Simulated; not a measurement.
## Geometry relaxation, with input and output: WSi2 (part 2 of 2)

The same run, continued: WSi2 (slab, 12 atoms in the cell); DFT PBEsol, scalar-relativistic, plane waves, PAW, no spin polarisation; cutoff 420 eV, 7×7×1 k-mesh, Gaussian smearing of 0.1 eV. The structure derives from an entry of the Crystallography Open Database. The input holds or restrains some coordinates. It belongs to a series of runs on one base structure; here: clean slab, lower half held.

Geometry of the input (Å; fractional positions):
```
4.5290  0.0000  0.0000
-2.2645  3.9079  0.0000
0.0000  0.0000  23.7935
Si 0.1655  0.3310  0.3572
Si 0.8345  0.6690  0.3572
W  0.5000  0.0000  0.3572
Si 0.6655  0.3310  0.4524
Si 0.3345  0.6690  0.4524
W  0.0000  0.0000  0.4524
Si 0.1655  0.3310  0.5476
Si 0.8345  0.6690  0.5476
W  0.5000  0.0000  0.5476
Si 0.6655  0.3310  0.6428
Si 0.3345  0.6690  0.6428
W  0.0000  0.0000  0.6428
```

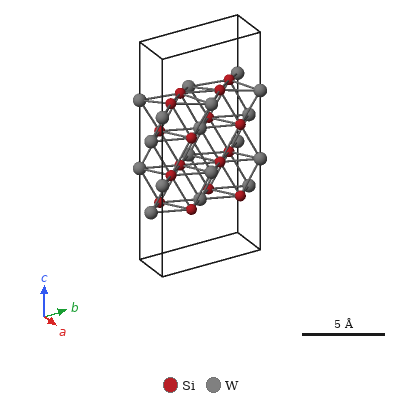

Figure 1. The geometry at step 2 of the log (ball-and-stick view of the 1 × 2 repeat of the cell, with the vacuum cut short, seen slightly off an axis).

## What the program printed, continued
```
SCF iter   1: F=—  HF=-45997.846371 eV  |F-HF|=—  |Δ(HF+E_count)|=         —  Δρ=3.42e-4  dr2=1.30e-3  ethr=2.86e-5  p=-0.007 e·Å  D=-2.80e-3 V/Å  ΔV_dip=0.07 eV  dr2_dipole=1.10e-9  V_vac-E_F(+/−)=4.44/4.37 eV  ⟨swp⟩=2.0  Hψ=1465  notcnv=0  defer=15
efield: sawtooth ramp at fractional position 0.9800 (handed on by an earlier solve), width 0.0400; the density the first Hamiltonian is built on has a dipole p = -0.007 e·Å; the dipole correction subtracts the counter field D = -2.80e-3 V/Å, which shifts the + side's vacuum level by +0.07 eV against the − side's; the planar-averaged density in the ramp window peaks in size at 3.3e-7 e/Å³
preconditioner: auto → LDOS  [metal: Δε(μ)=0.049 eV  Ē_g=6.858 eV  σ=0.100 eV  W_gap=0.26  n_scr=80 (ndim 8)  ℏωp=13.5 eV  f_vac=0.536  D(μ)=5.95/eV (n_scr^D=12)  β→1.0]
SCF iter   2: F=—  HF=-45997.846364 eV  |F-HF|=—  |Δ(HF+E_count)|=   6.60e-6  Δρ=2.97e-4  dr2=1.57e-3  ethr=1.48e-6  p=-0.007 e·Å  D=-3.14e-3 V/Å  ΔV_dip=0.07 eV  dr2_dipole=1.74e-4  V_vac-E_F(+/−)=4.45/4.37 eV  ⟨swp⟩=3.0  Hψ=1865  notcnv=0  defer=14
SCF iter   3: F=—  HF=-45997.846090 eV  |F-HF|=—  |Δ(HF+E_count)|=   2.74e-4  Δρ=4.11e-5  dr2=2.34e-5  ethr=1.48e-6  p=-0.006 e·Å  D=-2.72e-3 V/Å  ΔV_dip=0.06 eV  dr2_dipole=4.30e-6  V_vac-E_F(+/−)=4.44/4.37 eV  ⟨swp⟩=2.0  Hψ=1300  notcnv=0  defer=14
SCF iter   4: F=—  HF=-45997.846346 eV  |F-HF|=—  |Δ(HF+E_count)|=   2.57e-4  Δρ=2.39e-5  dr2=9.48e-6  ethr=2.66e-8  p=-0.006 e·Å  D=-2.77e-3 V/Å  ΔV_dip=0.07 eV  dr2_dipole=2.24e-7  V_vac-E_F(+/−)=4.44/4.37 eV  ⟨swp⟩=3.0  Hψ=1832  notcnv=0  defer=14
SCF iter   5: F=-45997.846344 eV  HF=-45997.846345 eV  |F-HF|=6.01e-7  |Δ(HF+E_count)|=   1.46e-6  Δρ=5.86e-6  dr2=6.53e-7  ethr=1.05e-9  p=-0.006 e·Å  D=-2.76e-3 V/Å  ΔV_dip=0.07 eV  dr2_dipole=2.77e-7  V_vac-E_F(+/−)=4.44/4.37 eV  ⟨swp⟩=21.4  Hψ=9908  notcnv=0
SCF 4 converged in 5 iterations: F = -45997.846344 eV  dr2 = 6.53e-7
relax step   4: F+E_penalty+E_count = -45997.84634434 eV  Δ(F+E_penalty+E_count) = -1.541e-3 eV  max|allowed force component| = 5.484e-2 eV/Å  Δτ_max = 0.0069 Å  (5 SCF iters, dr2 threshold 9.26e-7 eV, accepted)
SCF iter   1: F=—  HF=-45997.846570 eV  |F-HF|=—  |Δ(HF+E_count)|=         —  Δρ=2.39e-4  dr2=1.01e-3  ethr=7.54e-6  p=-0.006 e·Å  D=-2.76e-3 V/Å  ΔV_dip=0.07 eV  dr2_dipole=2.17e-4  V_vac-E_F(+/−)=4.44/4.37 eV  ⟨swp⟩=2.1  Hψ=1567  notcnv=0  defer=3
efield: sawtooth ramp at fractional position 0.9800 (handed on by an earlier solve), width 0.0400; the density the first Hamiltonian is built on has a dipole p = -0.006 e·Å; the dipole correction subtracts the counter field D = -2.76e-3 V/Å, which shifts the + side's vacuum level by +0.07 eV against the − side's; the planar-averaged density in the ramp window peaks in size at 9.4e-8 e/Å³
preconditioner: auto → LDOS  [metal: Δε(μ)=0.008 eV  Ē_g=6.856 eV  σ=0.100 eV  W_gap=0.05  n_scr=80 (ndim 8)  ℏωp=13.5 eV  f_vac=0.536  D(μ)=6.04/eV (n_scr^D=18)  β→1.0]
SCF iter   2: F=—  HF=-45997.846539 eV  |F-HF|=—  |Δ(HF+E_count)|=   3.11e-5  Δρ=2.16e-4  dr2=6.29e-4  ethr=1.15e-6  p=-0.007 e·Å  D=-2.85e-3 V/Å  ΔV_dip=0.07 eV  dr2_dipole=9.67e-5  V_vac-E_F(+/−)=4.44/4.37 eV  ⟨swp⟩=3.1  Hψ=1783  notcnv=0  defer=3
SCF iter   3: F=—  HF=-45997.846425 eV  |F-HF|=—  |Δ(HF+E_count)|=   1.14e-4  Δρ=2.40e-5  dr2=7.82e-6  ethr=7.15e-7  p=-0.006 e·Å  D=-2.71e-3 V/Å  ΔV_dip=0.06 eV  dr2_dipole=1.82e-6  V_vac-E_F(+/−)=4.43/4.37 eV  ⟨swp⟩=2.0  Hψ=1193  notcnv=0  defer=3
SCF iter   4: F=—  HF=-45997.846685 eV  |F-HF|=—  |Δ(HF+E_count)|=   2.59e-4  Δρ=9.71e-6  dr2=1.17e-6  ethr=8.88e-9  p=-0.006 e·Å  D=-2.68e-3 V/Å  ΔV_dip=0.06 eV  dr2_dipole=6.39e-8  V_vac-E_F(+/−)=4.43/4.37 eV  ⟨swp⟩=3.1  Hψ=1706  notcnv=0  defer=3
SCF iter   5: F=-45997.846685 eV  HF=-45997.846685 eV  |F-HF|=1.24e-8  |Δ(HF+E_count)|=   7.74e-8  Δρ=3.08e-6  dr2=9.74e-8  ethr=1.14e-10  p=-0.006 e·Å  D=-2.67e-3 V/Å  ΔV_dip=0.06 eV  dr2_dipole=2.59e-10  V_vac-E_F(+/−)=4.43/4.37 eV  ⟨swp⟩=19.5  Hψ=9450  notcnv=0
SCF 5 converged in 5 iterations: F = -45997.846685 eV  dr2 = 9.74e-8
relax step   5: F+E_penalty+E_count = -45997.84668468 eV  Δ(F+E_penalty+E_count) = -3.403e-4 eV  max|allowed force component| = 4.539e-3 eV/Å  Δτ_max = 0.0060 Å  (5 SCF iters, accepted)
WARN: The input density's exchange-correlation potential varies sharply where the density is thin. Do not read a vacuum level from v_tot or v_xc, or from such a field of the output density. On a cell that repeats whose density bears no net charge and no dipole along the vacuum's axis use v_es (v_loc + v_h of the components); under efield.dipole_correction with no amplitude use v_es + v_field, which holds any external_charges[].barrier, or the levels of the report's work_function block, which leave it out; under a non-zero efield.amplitude the vacuum is tilted and has no level; on a cell that repeats and bears such a dipole with no correction it is tilted too, and efield.dipole_correction with no amplitude gives each side of its ramp a level where efield: is served; in a cell that repeats whose density bears a net charge (total_charge, or a fill off its count) it is curved and has none; of a slab under crystal.periodic whose density bears no net charge use v_es, which has a level on each side, short of where the two are joined; of another it falls or rises all the way out and has none; of a slab beside external_charges read slab_vacuum_level instead, which it has where they leave it neutral. The grid or the basis barely resolves most such structure, and the values can differ between equally converged runs; as a rule a tighter scf.convergence.dr2_threshold does not remove it. Where the density itself ripples (under the LDA too) a higher basis.ecutwfc lessens it. The files hold the spikes' plane waves up to the density's cutoff. Files: v_tot and the like, and their columns of v_z.tsv (output.write_potential); v_xc and the like, and their columns of v_comp_z.tsv (output.write_potential_components); where files of the output density stand in their place, no point of their own thin density is over the threshold below, and this is of outcome.potential() and, of a run that writes arrays (npy), the arrays of these names. Measured: with its Gaussian average of σ = 0.25 Å subtracted twice, the exchange-correlation potential is over 0.1 eV at 251 of the grid points where the equally averaged density (valence and model cores) is under 1e-3 e/Å³, and 0.161 eV at the most among them, at an averaged density of 2.2e-7 e/Å³. See output.write_potential in the manual, Limitations
SCF converged after 5 iterations
Free energy (F): -45997.846685 eV
Harris-Foulkes:  -45997.846685 eV  (|F-HF|=1.24e-8)
Internal energy: -45997.816596 eV  (E = F + TS)
E sigma→0 (E₀):  -45997.831641 eV
Entropy (-TS):   -0.030088 eV (-2.507 meV/atom)
Fermi energy:    3.597388 eV
Dipole field:    D = -0.002681 V/Å  (p = -0.006240 e·Å, saw-weighted, corrected)
Work function:   Φ+ = 4.4331 eV   Φ− = 4.3693 eV
Levels:          The Fermi level and band energies are counted from a zero that moves with the ramp; work functions are not
--- Per-component energies (eV) ---
  E_band       = -1430.664911
  E_kinetic    = 2153.345386
  E_local      = -65836.286830  (includes V_loc(G=0)·N_el)
  E_nonlocal   = 215.933215
  E_hartree    = 31955.374518
  E_xc         = -1509.179689
  E_vxc        = -1343.606593  (∫ρ·V_xc dr)
  E_paw        = -37736.852558  (= ΣΔE_a)
  E_vpaw       = -530.793204  (= ΣTr[D̂ρ^β])
  E_aug_tail   = -0.000243  (compensation charges beyond the density's cutoff)
  E_efield     = 0.000008  (sawtooth field / dipole correction)
  E_vefield    = -0.004735  (∫n·V_field dr)
  E_ewald      = 24758.709943
  E_core_change = 1.139654  (= ΣΔE_core)
  E_smearing   = -0.030088  (= −TS)
  E_closure    = -0.000000  (closes the sum)
  Σ components = -45997.846685   (vs F -45997.846685, Δ=0.00e0)
--- Forces (eV/Å), atoms counted from 1 ---
  atom   1  Si     0.00000000    -0.25584821    -0.50077222
  atom   2  Si    -0.00000000     0.25584821    -0.50077222
  atom   3  W     -0.00000000     0.00000000     2.02405390
  atom   4  Si     0.00000000    -0.13049122    -0.52000428
  atom   5  Si    -0.00000000     0.13049122    -0.52000428
  atom   6  W      0.00000000     0.00000000     0.02450448
  atom   7  Si     0.00000000    -0.00305108    -0.00208952
  atom   8  Si    -0.00000000     0.00305108    -0.00208952
  atom   9  W      0.00000000     0.00000000    -0.00287250
  atom  10  Si     0.00000000    -0.00153169     0.00231985
  atom  11  Si    -0.00000000     0.00153169     0.00231985
  atom  12  W      0.00000000     0.00000000    -0.00453937
  max |Σ_I F_I| component: 5.41e-5 eV/Å
--- Band table (eV; the first three rows and the last of 16) ---
  k-point 0: bands = ["-69.9222", "-69.8990", "-69.7989", "-69.5926", "-34.3598", "-34.3375", "-34.2574", "-34.2545", "-34.2153", "-34.1871", "-34.1824", "-34.0904", "-34.0260", "-34.0090", "-33.9088", "-33.8367", "-9.7492", "-8.5750", "-7.0220", "-5.8341", "-2.8209", "-2.6254", "-2.1019", "-1.9410", "-1.8753", "-1.5128", "-1.4294", "-1.2530", "-0.5954", "-0.5656", "-0.5243", "0.1418", "0.6286", "0.6905", "0.9244", "1.1611", "1.2827", "1.5562", "1.6959", "1.8035", "2.5624", "3.8631", "3.8698", "4.1228", "4.1951", "4.2325", "4.2527", "4.3506", "6.6802", "6.8986", "7.0675", "7.3439", "7.3864", "7.4396", "7.5272", "7.7104"]
  k-point 1: bands = ["-69.9222", "-69.8990", "-69.7989", "-69.5926", "-34.3603", "-34.3371", "-34.2572", "-34.2548", "-34.2176", "-34.1873", "-34.1834", "-34.0907", "-34.0259", "-34.0105", "-33.9092", "-33.8382", "-9.5204", "-8.3616", "-6.8265", "-5.6922", "-3.4943", "-3.1042", "-2.7851", "-2.6780", "-2.4056", "-1.7616", "-1.0058", "-0.5107", "-0.3061", "0.0129", "0.3808", "0.7112", "0.7347", "0.8238", "1.0732", "1.1836", "1.2337", "1.2568", "1.6855", "1.7411", "2.8253", "3.3884", "3.5230", "3.6335", "3.7931", "3.8763", "3.9872", "4.3468", "5.7599", "6.6037", "6.6767", "6.8235", "7.1369", "7.1839", "7.2463", "7.5882"]
  k-point 2: bands = ["-69.9221", "-69.8990", "-69.7988", "-69.5926", "-34.3613", "-34.3362", "-34.2569", "-34.2556", "-34.2230", "-34.1877", "-34.1857", "-34.0914", "-34.0258", "-34.0139", "-33.9099", "-33.8417", "-8.8610", "-7.7526", "-6.2778", "-5.4072", "-4.9036", "-4.1873", "-3.7629", "-3.2081", "-2.3032", "-1.4853", "-1.3646", "-0.4339", "-0.0487", "0.0140", "0.4269", "0.8918", "0.9719", "1.3472", "1.3484", "1.4793", "1.5912", "1.5991", "1.6818", "2.0122", "2.6135", "2.9320", "3.1278", "3.1597", "3.3674", "4.1635", "4.5152", "4.7108", "4.8788", "5.3883", "5.8104", "6.1138", "6.4043", "6.5587", "7.4916", "7.8082"]
  k-point 15: bands = ["-69.9212", "-69.8997", "-69.7989", "-69.5926", "-34.3836", "-34.3620", "-34.2600", "-34.2395", "-34.2134", "-34.1891", "-34.1858", "-34.0861", "-34.0166", "-34.0122", "-33.9098", "-33.8399", "-8.2796", "-7.1406", "-6.0202", "-5.6399", "-5.1246", "-4.8305", "-3.8185", "-2.5442", "-2.5012", "-2.4511", "-1.1938", "-1.1334", "-0.4197", "-0.2912", "0.2657", "0.3081", "0.9277", "0.9450", "1.2508", "1.3978", "1.4494", "1.5590", "1.7853", "1.8267", "2.5907", "2.8015", "3.1570", "3.2545", "3.9525", "4.1038", "5.3444", "5.4067", "5.6611", "6.2600", "6.3663", "6.7535", "6.8817", "7.2645", "7.3980", "7.4670"]
--- Relaxed structure (5 steps of the walk, 5 accepted, 0 SCFs on fresh bases) ---
  F+E_penalty+E_count = -45997.84668468 eV   max|allowed force component| = 4.539e-3 eV/Å
  atoms:
    - { symbol: Si, position: [0.16550105529999998, 0.33100211059999995, 0.3572400103] }
    - { symbol: Si, position: [0.8344989447, 0.6689978894, 0.3572400103] }
    - { symbol: W, position: [0.5000000000000001, -8.077935669463161e-28, 0.3572400103] }
    - { symbol: Si, position: [0.6655010553, 0.33100211059999995, 0.4524133368] }
    - { symbol: Si, position: [0.3344989447, 0.6689978894, 0.4524133368] }
    - { symbol: W, position: [0.0, 0.0, 0.4524133368] }
    - { symbol: Si, position: [0.1660125759624521, 0.33202515192490417, 0.5482477001809979] }
    - { symbol: Si, position: [0.8339874240375479, 0.6679748480750959, 0.5482477001809979] }
    - { symbol: W, position: [0.5000000000000001, -8.077935669463161e-28, 0.5462274797270791] }
    - { symbol: Si, position: [0.6614332965929927, 0.32286659318598526, 0.6444813012279852] }
    - { symbol: Si, position: [0.33856670340700734, 0.6771334068140147, 0.6444813012279852] }
    - { symbol: W, position: [-3.972209487787969e-34, 9.856682984667026e-35, 0.6374383066457928] }
```

## Trajectory as extended XYZ (Å, eV, eV/Å), 5 frames, from step=1 to step=5
```
12
Lattice="4.5290 0.0000 0.0000 -2.2645 3.9079 0.0000 0.0000 0.0000 23.7935" Properties=species:S:1:pos:R:3:forces:R:3 step=1 energy=-45997.66583
Si    0.0000    1.2935    8.5000    0.0000  -0.2233  -0.5003
Si    2.2645    2.6144    8.5000    0.0000   0.2233  -0.5003
W     2.2645    0.0000    8.5000    0.0000   0.0000   2.0183
Si    2.2645    1.2935   10.7645    0.0000  -0.2294  -0.5857
Si    0.0000    2.6144   10.7645    0.0000   0.2294  -0.5857
W     0.0000    0.0000   10.7645    0.0000   0.0000   0.3412
Si    0.0000    1.2935   13.0290    0.0000  -0.2294   0.5857
Si    2.2645    2.6144   13.0290    0.0000   0.2294   0.5857
W     2.2645    0.0000   13.0290    0.0000   0.0000  -0.3412
Si    2.2645    1.2935   15.2935    0.0000  -0.2233   0.5003
Si    0.0000    2.6144   15.2935    0.0000   0.2233   0.5003
W     0.0000    0.0000   15.2935    0.0000   0.0000  -2.0183
12
Lattice="4.5290 0.0000 0.0000 -2.2645 3.9079 0.0000 0.0000 0.0000 23.7935" Properties=species:S:1:pos:R:3:forces:R:3 step=2 energy=-45997.79004
Si    0.0000    1.2935    8.5000    0.0000  -0.2565  -0.5405
Si    2.2645    2.6144    8.5000    0.0000   0.2565  -0.5405
W     2.2645    0.0000    8.5000    0.0000   0.0000   2.0765
Si    2.2645    1.2935   10.7645    0.0000  -0.1638  -0.4819
Si    0.0000    2.6144   10.7645    0.0000   0.1638  -0.4819
W     0.0000    0.0000   10.7645    0.0000   0.0000   0.0170
Si    0.0000    1.2977   13.0392    0.0000   0.1886  -0.3606
Si    2.2645    2.6102   13.0392    0.0000  -0.1886  -0.3606
W     2.2645    0.0000   13.0174    0.0000   0.0000  -0.5432
Si    2.2645    1.2817   15.3293    0.0000  -0.2163  -0.0706
Si    0.0000    2.6262   15.3293    0.0000   0.2163  -0.0706
W     0.0000    0.0000   15.0948    0.0000   0.0000   1.3554
12
Lattice="4.5290 0.0000 0.0000 -2.2645 3.9079 0.0000 0.0000 0.0000 23.7935" Properties=species:S:1:pos:R:3:forces:R:3 step=3 energy=-45997.84480
Si    0.0000    1.2935    8.5000    0.0000  -0.2570  -0.5017
Si    2.2645    2.6144    8.5000    0.0000   0.2570  -0.5017
W     2.2645    0.0000    8.5000    0.0000   0.0000   2.0197
Si    2.2645    1.2935   10.7645    0.0000  -0.1336  -0.5166
Si    0.0000    2.6144   10.7645    0.0000   0.1336  -0.5166
W     0.0000    0.0000   10.7645    0.0000   0.0000   0.0169
Si    0.0000    1.2959   13.0438    0.0000   0.0295  -0.0467
Si    2.2645    2.6120   13.0438    0.0000  -0.0295  -0.0467
W     2.2645    0.0000   12.9978    0.0000   0.0000  -0.0428
Si    2.2645    1.2732   15.3284    0.0000  -0.1217   0.0108
Si    0.0000    2.6347   15.3284    0.0000   0.1217   0.0108
W     0.0000    0.0000   15.1605    0.0000   0.0000   0.1105
12
Lattice="4.5290 0.0000 0.0000 -2.2645 3.9079 0.0000 0.0000 0.0000 23.7935" Properties=species:S:1:pos:R:3:forces:R:3 step=4 energy=-45997.84634
Si    0.0000    1.2935    8.5000    0.0000  -0.2560  -0.4992
Si    2.2645    2.6144    8.5000    0.0000   0.2560  -0.4992
W     2.2645    0.0000    8.5000    0.0000   0.0000   2.0183
Si    2.2645    1.2935   10.7645    0.0000  -0.1303  -0.5227
Si    0.0000    2.6144   10.7645    0.0000   0.1303  -0.5227
W     0.0000    0.0000   10.7645    0.0000   0.0000   0.0166
Si    0.0000    1.2966   13.0440    0.0000   0.0064  -0.0030
Si    2.2645    2.6113   13.0440    0.0000  -0.0064  -0.0030
W     2.2645    0.0000   12.9959    0.0000   0.0000   0.0132
Si    2.2645    1.2670   15.3316    0.0000  -0.0548   0.0098
Si    0.0000    2.6409   15.3316    0.0000   0.0548   0.0098
W     0.0000    0.0000   15.1674    0.0000   0.0000  -0.0185
12
Lattice="4.5290 0.0000 0.0000 -2.2645 3.9079 0.0000 0.0000 0.0000 23.7935" Properties=species:S:1:pos:R:3:forces:R:3 step=5 energy=-45997.84668
Si    0.0000    1.2935    8.5000    0.0000  -0.2558  -0.5008
Si    2.2645    2.6144    8.5000    0.0000   0.2558  -0.5008
W     2.2645    0.0000    8.5000    0.0000   0.0000   2.0241
Si    2.2645    1.2935   10.7645    0.0000  -0.1305  -0.5200
Si    0.0000    2.6144   10.7645    0.0000   0.1305  -0.5200
W     0.0000    0.0000   10.7645    0.0000   0.0000   0.0245
Si    0.0000    1.2975   13.0447    0.0000  -0.0031  -0.0021
Si    2.2645    2.6104   13.0447    0.0000   0.0031  -0.0021
W     2.2645    0.0000   12.9967    0.0000   0.0000  -0.0029
Si    2.2645    1.2617   15.3345    0.0000  -0.0015   0.0023
Si    0.0000    2.6461   15.3345    0.0000   0.0015   0.0023
W     0.0000    0.0000   15.1669    0.0000   0.0000  -0.0045
```

## Key numbers

- outcome: converged under the restraints of the input
- electrons treated: 88
- free energy: −45997.8467 eV
- work function, top face: 4.43 eV
- work function, bottom face: 4.37 eV
- Fermi energy: 3.597 eV
- gap on the k-point mesh: none (metallic)
- final volume: 421.12 Å³
- work function (upper face): 4.43 eV
- largest force (length of the vector) at the end, held atoms and coordinates included: 2.024 eV/Å
- hardware: 2 threads of Arm Neoverse V2, 24 GiB of memory available, shared host
- wall time: 1.8 min (CPU time 3.5 min)
- peak memory: 0.77 GiB

Warnings of the run: the exchange-correlation potential is rough where the density is thin. Spin–orbit coupling is left out, which matters for W.
